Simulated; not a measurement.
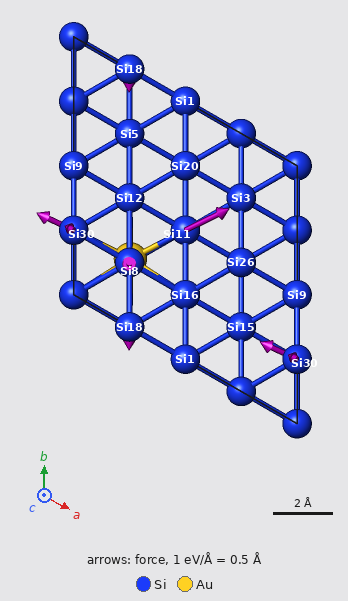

Starting geometry of a defect cell of composition Si$_{32}$Au (cell charge +1) with the computed forces as purple arrows. A ball-and-stick model of the cell of the calculation (origin shifted), seen along the c axis.

Case: Au interstitial, charge +1, atoms relaxed.

Theory: DFT PBEsol, scalar-relativistic, plane waves, PAW. Set-up: plane-wave cutoff 420 eV; k-point mesh 2 × 2 × 2; occupations gaussian; smearing width 0.02 eV; mesh shifted by (0.5, 0.5, 0.5); no spin polarisation; atoms relaxed in a fixed cell; force threshold 0.02 eV/Å; at most 60 steps.

What follows when this structure is relaxed?

It isn't relaxed: the largest force vector, on a Si atom, is 3.59 eV/Å. The final displacements follow the starting forces only in part (cosine between the two patterns 0.82). After 3 accepted moves (4 points after the start) the energy has fallen by 0.901 eV per cell of the calculation. The largest force component goes from 2.2 to 0.0097 eV/Å. 1 step only repeated the SCF at the same geometry. A Si atom moves most: 0.15 Å along [1 1 1]. By element the largest moves are Si 0.15 Å, Au 0.12 Å. The lattice vectors keep their values. Near-neighbour distances that change, for instance: Au–Si 2.254 → 2.489 Å, Au–Si 2.301 → 2.490 Å, Au–Si 2.582 → 2.745 Å, Au–Si 2.414 → 2.496 Å. Bond angles that change, for instance: Si–Si–Si 109.5° → 114.1°, Si–Si–Au 72.8° → 68.7°, Si–Si–Au 72.3° → 68.6°. Cost: 17 s on 8 threads of Intel(R) Xeon(R) 6975P-C (Granite Rapids) (shared host), peak memory 1.7 GiB.

Limits of the set-up: the cell is charged, on a uniform background, and energies carry no finite-size correction.
